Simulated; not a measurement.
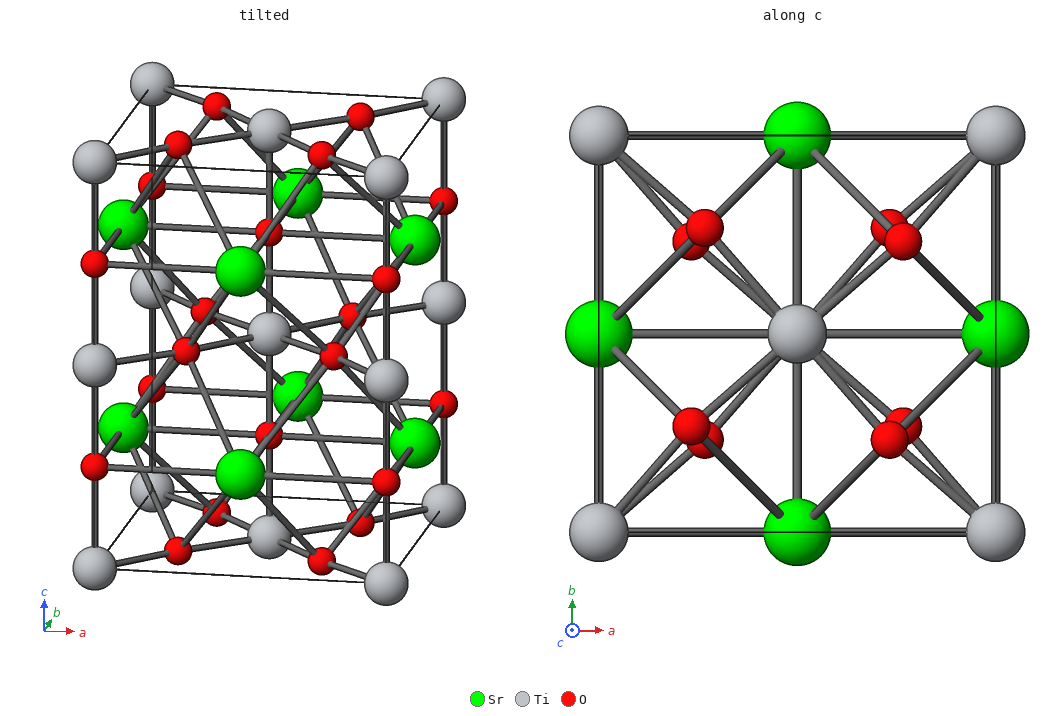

Ball-and-stick representation of a periodic structure, projected slightly off an axis and along the c axis. The parallelepiped is the conventional unit cell.

SrTiO₃, space group I4/mcm (No. 140), a = 5.518 Å, b = 5.518 Å, c = 7.827 Å, α = 90.00°, β = 90.00°, γ = 90.00°. The structure was taken from a structure listed in the Materials Project. Earlier steps of the study, as a rule a relaxation of our own, may have changed the cell and positions, so they can lie some per cent off the listed ones. The program was used for an electronic-structure calculation on it.

This one geometry was computed with an electronic-structure code (DFT, plane waves, PAW) at five levels of theory: PBE, PBE0, r2SCAN, PBE with spin-orbit coupling and HSE06. It was relaxed beforehand with r2SCAN.

**Which level gives the highest pressure at this volume, and what does that say about its equilibrium volume?**

Highest: PBE (4.0 GPa) and PBE with spin-orbit coupling (4.0 GPa), which points to the largest equilibrium volume. Lowest, with the smallest volume: PBE0 (-1.9 GPa) and HSE06 (-1.8 GPa). Levels within 0.5 GPa of each other can't be told apart.

**How does the band gap change with the level of theory?**

PBE with spin-orbit coupling: a gap of 1.93 eV, direct; PBE: a gap of 1.94 eV, direct; r2SCAN: a gap of 2.31 eV, direct; HSE06: a gap of 3.39 eV, direct; PBE0: a gap of 4.13 eV, direct.

**Collect the results in a table.**

| level | cutoff (eV) | k-mesh of the run's cell | gap (eV) | pressure (GPa) |
| --- | --- | --- | --- | --- |
| PBE | 420 | 6×6×6 | 1.94 | 4.0 |
| PBE0 | 420 | 4×4×4 | 4.13 | -1.9 |
| r2SCAN | 500 | 6×6×6 | 2.31 | 0.0 |
| PBE with spin-orbit coupling | 420 | 6×6×6 | 1.93 | 4.0 |
| HSE06 | 420 | 4×4×4 | 3.39 | -1.8 |

Gaps are taken on the k-mesh, the band path or extra points of each run.

Timing: 5 timed runs behind this (inputs of 10 atoms) took 5 to 90 s of wall time each (median 26 s), on 4 threads of Arm Neoverse V2. Of these: PBE band structure, 5 s; r2SCAN single point, 6.7 s; HSE06 single point, 88 s; PBE0 single point, 90 s. Launch command: `dft run input.yaml --threads 4 --pin off --max-ram 6451MiB --backend cpu --events-out ev --progress --plain --runs-dir out`. This isn't a like-for-like benchmark. The hosts were shared, and the program was a development build.
